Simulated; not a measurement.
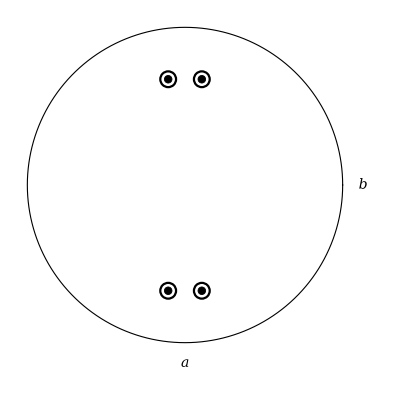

Stereographic projection: filled dots lie in the upper hemisphere, open rings in the lower. The c axis points at the viewer. The poles are all faces of one general form. Computed from the symmetry operations of a computed or model structure of composition SrSi.

### Which point group is this?

mmm (D2h), order 8, orthorhombic system: three twofold axes, three mirror planes, an inversion centre.

### Can such a crystal be piezoelectric, pyroelectric or chiral?

It is centrosymmetric, so neither piezoelectric nor pyroelectric; it is not chiral.

Run time: the PBE relaxation behind this (4 atoms in its input) took 63 s on one thread (processor not recorded). The program was a development build.
